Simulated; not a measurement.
**Al3Cu2: density, localisation and related maps**

The calculation's input:

```
crystal:
  lattice:
    - [4.0644880466, 0.0, 0.0]
    - [-2.0322440233, 3.5199499017, 0.0]
    - [0.0, 0.0, 4.9592691085]
  atoms:
    - { symbol: Cu, position: [0.6666666667, 0.3333333333, 0.16048787] }
    - { symbol: Cu, position: [0.3333333333, 0.6666666667, 0.83951213] }
    - { symbol: Al, position: [0.6666666667, 0.3333333333, 0.65007465] }
    - { symbol: Al, position: [0.3333333333, 0.6666666667, 0.34992535] }
    - { symbol: Al, position: [0.0, 0.0, 0.0] }
hamiltonian:
  xc: pbesol
  pseudopotentials: { kind: paw }
kpoints:
  mp_grid: { grid: [8, 8, 6] }
scf:
  occupations: { method: fermi_dirac, width: 0.05 }
output:
  forces: true
  stress: true
  eigenvalues: true
  write_density: true
  write_potential: true
  elf: true
  volumetric_format: npy
```

Launched as:

```sh
dft run input.yaml --threads 2 --pin off --max-ram 5632MiB --backend cpu --events-out ev --progress --plain --runs-dir out
```

Below, planes, directions and counts refer to the conventional cell (a = 4.06 Å, b = 4.06 Å, c = 4.96 Å, α = 90.00°, β = 90.00°, γ = 120.00°).

Space group P-3m1; a cell that goes back to a database of computed crystals (as listed there, or changed since), not necessarily the ambient phase; computed pressure about 3 GPa in this cell.

These are results of Kohn-Sham DFT of a periodic cell, PBEsol, built-in PAW, not measurements.

In a PAW calculation such maps are meaningful between the atoms, not at the nuclei.

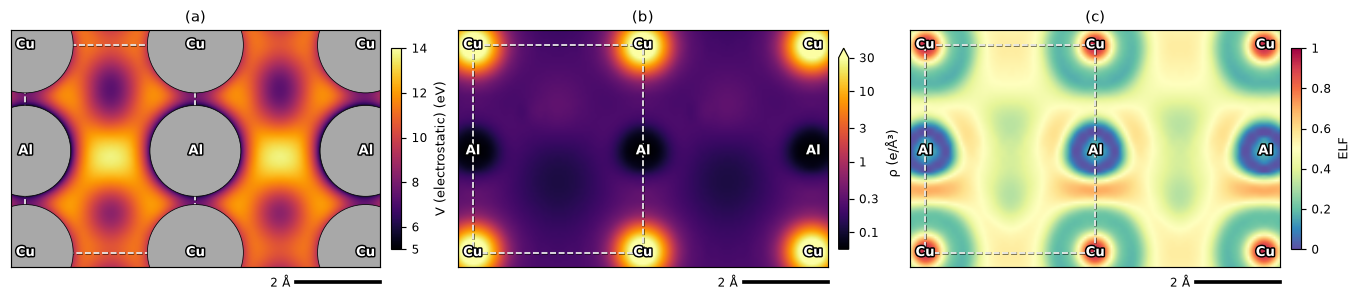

Figure 1. (a) electrostatic potential energy of an electron; (b) valence pseudo-density; (c) ELF on the (100) plane of the conventional cell. Grey discs cover the atomic cores in the potential map.

> Describe what can be read from this map.

- The plane passes through Cu and Al nuclei.
- Al–Cu (2.43 Å): ρ at the midpoint is about 0.34 e/Å³; the ELF peaks at about 0.70 between the atoms.
- Al–Cu (2.53 Å): the density is about 0.27 e/Å³ at the midpoint; the ELF is about 0.35 at the midpoint.
- Between the atoms the lowest density in this plane is 0.12 e/Å³.
- The features right at Cu lie inside the PAW spheres, where the map follows smoothed inner orbitals and isn't to be read closely.
- Outside the cores the potential energy rises away from the atoms and is highest about 1.6 Å from the nearest atoms; its zero is arbitrary.

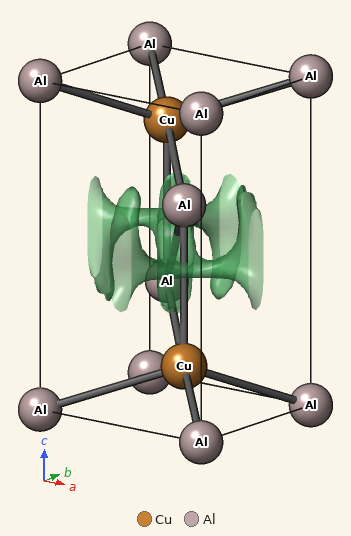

Figure 2. Isosurface of the electron localisation function at 0.65 (green), seen slightly off an axis. Only the valence region is drawn (cores and ρ < 0.01 e/Å³ removed). Sticks mark near contacts.

> Where are the electrons localised?

The ELF exceeds this value in sheets that run through the cell in two directions, counted in one cell of 5 atoms. Regions shared between cells count once.


 Al–Al (2.78 Å): the ELF peaks at about 0.70 between the atoms.

> Metal or insulator at this level of theory?

It is gapless in this calculation (a metal or semimetal).
